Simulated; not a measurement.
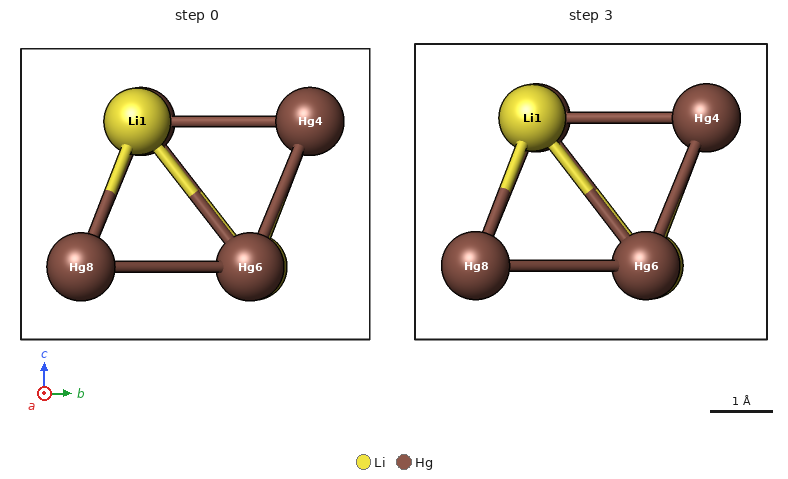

The structure of crystalline LiHg$_{3}$ (built on the database_194 type) before (left) and after (right) a relaxation, at one scale.

The picture is a ball-and-stick view of the cell of the calculation, seen along the a axis.

Level of theory: DFT PBE, scalar-relativistic, plane waves, PAW; settings changed.

Input file:
```yaml
crystal:
  lattice:
    - [6.5264294368, 0.0, 0.0]
    - [-3.2632147184, 5.6520536883, 0.0]
    - [0.0, 0.0, 4.7104625]
  atoms:
    - { symbol: Li, position: [0.66666667, 0.33333333, 0.75] }
    - { symbol: Li, position: [0.33333333, 0.66666667, 0.25] }
    - { symbol: Hg, position: [0.1718989, 0.3437978, 0.75] }
    - { symbol: Hg, position: [0.6562022, 0.8281011, 0.75] }
    - { symbol: Hg, position: [0.1718989, 0.8281011, 0.75] }
    - { symbol: Hg, position: [0.8281011, 0.6562022, 0.25] }
    - { symbol: Hg, position: [0.3437978, 0.1718989, 0.25] }
    - { symbol: Hg, position: [0.8281011, 0.1718989, 0.25] }
basis:
  ecutwfc: 420
kpoints:
  mp_grid: { grid: [6, 6, 8] }
hamiltonian:
  xc: pbe
scf:
  occupations: { method: gaussian, width: 0.1 }
  eigensolver: { kind: davidson }
output:
  forces: true
  eigenvalues: true
  stress: true
relax:
  adjacent_minimum: "off"
  f_tol: 0.01
  max_steps: 80
  cell: { stress_tol: 0.05 }
```

Run as
```bash
dft run input.yaml --threads 1 --pin off --max-ram 2560MiB --backend cpu --events-out ev --progress --plain --runs-dir out
```

**Summarise the run.**

Over 2 accepted moves (3 points after the start) the energy falls by 2.7 meV per atom. The largest force component goes from 0.035 to 0.00016 eV/Å. Pressure: 1.13 GPa at the start and −0.03 GPa at the end. At 1 point the geometry stayed and the basis and grid were re-selected for the new cell (energy shift of 0.2 meV per atom at most each time). The atoms keep their places relative to the cell (all moves are under 0.005 Å). Cell: a = b 6.526 → 6.584 Å (+0.9 %), c 4.710 → 4.788 Å (+1.7 %). Volume +3.5 %. Some distances before and after: Hg3–Hg7 3.053 → 3.096 Å, Li1–Hg6 2.979 → 3.019 Å, Hg3–Hg4 3.161 → 3.185 Å. The space group stays P6_3/mmc (No. 194). Cost: 2.2 min on 1 thread of Arm Neoverse V2, on a shared host, peak memory 0.59 GiB.
